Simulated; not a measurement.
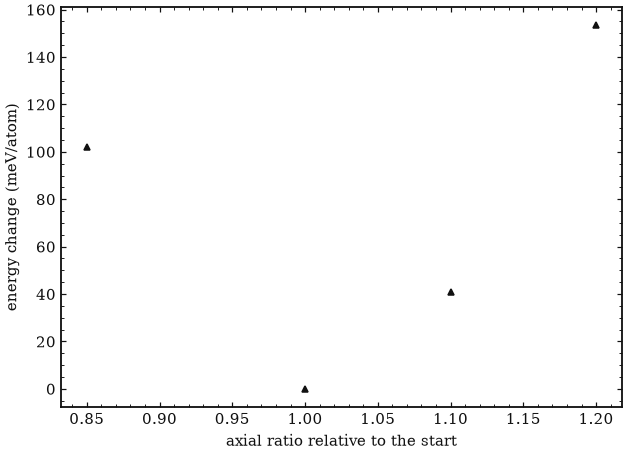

Plotted: energy change against relative axial ratio for Cu, space group P6_3/mmc (No. 194).

Structure:
```
CELL_PARAMETERS angstrom
2.52934 0.00000 0.00000
-1.26467 2.19047 0.00000
0.00000 0.00000 8.26394
ATOMIC_POSITIONS crystal
Cu 0.00000 0.00000 0.00000
Cu 0.33333 0.66667 0.25000
Cu 0.00000 0.00000 0.50000
Cu 0.66667 0.33333 0.75000
```

Calculation: deformation of a crystal at fixed volume, lengths along the axis scaled against those across it, fractional coordinates fixed, by plane-wave density functional theory with PAW datasets, free energies less that of the undisturbed cell; scalar-relativistic. Level: r2SCAN, no spin polarisation.

wave cutoff 500 eV; k mesh 24×24×8; occupations Gaussian; smearing width 0.15 eV; k shift (0, 0, 0) (mesh steps); start relaxed; path axial; axis direction (0, 0, 1) (Cartesian unit vector).

The point at relative axial ratio 0.92 is left out of the plot. What does the calculation give there?

```json
{"axial ratio relative to the start": "0.92", "energy change (meV/atom)": "31"}
```

Caveats: the atomic fractions, and in a volume scan the shape, are frozen while scaling, which makes layered, chain and framework solids too stiff.

Time and hardware: 5 of the runs behind this (r2SCAN single point; inputs of 4 atoms) took 28 to 29 s of wall time each (median 29 s), on one thread of AMD EPYC 9R45 (Zen 5). Launch command: `dft run input.yaml --threads 1 --pin off --max-ram 2560MiB --backend cpu --events-out ev --progress --plain --runs-dir out`. The hosts were shared with other jobs. The program was a development build.
